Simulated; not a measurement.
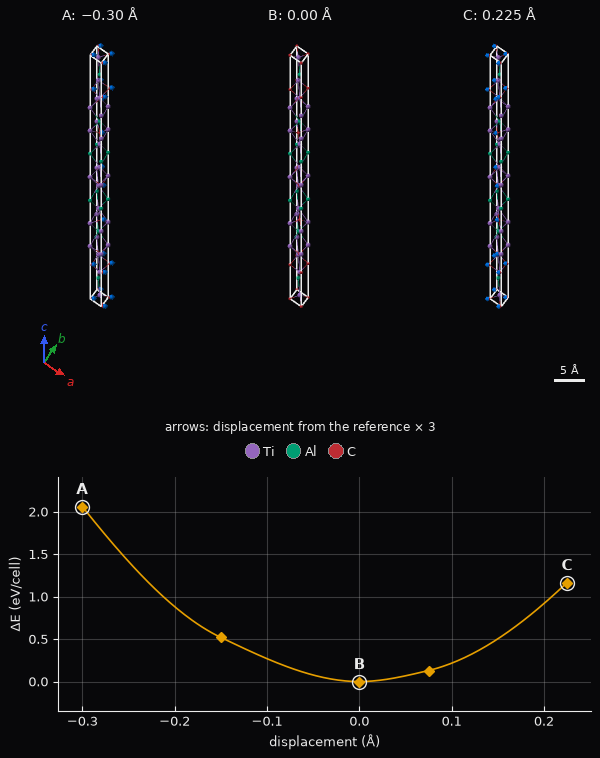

A scan of a crystal of Ti5Al2C3 (R-3m): the whole C sublattice is shifted rigidly, towards the nearest copy of atom 8 (C) at 3.064 Å, all else fixed. The lettered frames are marked on the plot. Style: ball-and-stick. Shown: the conventional cell (3 times the calculation's cell), from a free direction. Blue arrows: displacements from the reference. Lengths and directions refer to the drawn axes.

Theory: DFT r2SCAN, scalar-relativistic, plane waves, PAW. Set-up: plane-wave cutoff 500 eV; k-point mesh 12 × 12 × 12; occupations gaussian; smearing width 0.15 eV; no spin polarisation. Energies (free energies at the smearing named) are counted from the relaxed crystal.

### Read off the main features of the energy profile.

Of the computed points the lowest is at the displacement 0.00 Å, 0.00 eV/cell. The end points stand at 2.06 eV/cell (−0.30 Å) and 1.17 eV/cell (0.225 Å). The curvature at zero is about 46 eV/Å² per cell. At the highest point the shortest interatomic distance is 1.86 Å, against 2.07 Å in the reference. The distortion takes the space group from R-3m to C2.

Timing: 5 of the runs behind this (r2SCAN single point; inputs of 10 atoms) took 51 s to 4.3 min of wall time each (median 4 min), on 2 threads of Intel Xeon 6975P-C (Granite Rapids) or virtual AMD Turin (Zen 5). The hosts were shared, and the program was a development build.
